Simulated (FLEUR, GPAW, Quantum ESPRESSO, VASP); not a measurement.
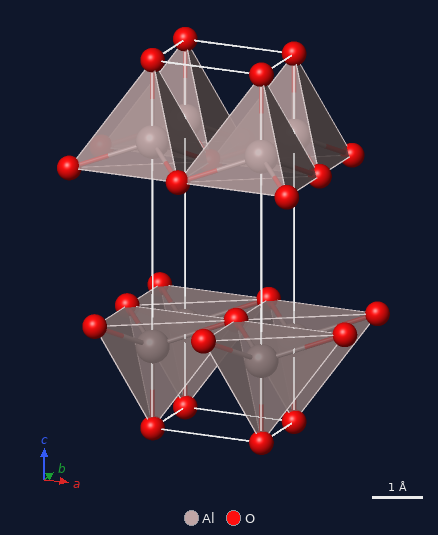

Al2O3, space group P-3m1 (No. 164), a = 3.017 Å, b = 3.017 Å, c = 7.575 Å, α = 90.00°, β = 90.00°, γ = 120.00°. We look at a polyhedral model of the crystal slightly off an axis. Atoms at the boundary of the conventional unit cell (the box) are drawn once for each face, edge or corner they touch. A few atoms beyond the faces are included. The cell is a structure listed in the Materials Project. Other forms of this composition are known.

One fixed geometry in four programs or potential sets. Alike in all runs: functional PBE; k mesh 10 × 10 × 4 on the run's cell of 5 atoms; occupations fermi-dirac, width 0.05 eV; no spin polarisation; no spin-orbit coupling. A dash marks a pressure that wasn't computed or isn't reliable.

| program | gap (eV) | pressure (GPa) |
| --- | --- | --- |
| GPAW (PAW data 1.2.1) | ? | ? |
| Quantum ESPRESSO (SSSP 1.3 efficiency) | 2.31 | 0.1 |
| FLEUR (all-electron) | 2.33 | - |
| VASP (PBE potentials, release 64 Al, O) | 2.29 | -0.5 |

Estimate the row of GPAW (PAW data 1.2.1).

Answer. A gap of 2.33 eV and a pressure of 1.4 GPa. The other rows span 2.29 to 2.33 eV and -0.5 to 0.1 GPa.

Is this cell larger or smaller than the equilibrium cell of this functional?

Answer. The pressures reach from -0.5 to 1.4 GPa, across zero or close to it, so the programs don't settle the sign.

Gaps are the least found among the computed k-points, which can miss the band edges. Plane-wave pressures hold the error of each finite cutoff.

Wall times with 5 atoms in the input: PBE single point in Quantum ESPRESSO, 52 s on 2 MPI ranks. The hosts were shared, so the times are rough. Quantum ESPRESSO was version 7.5.
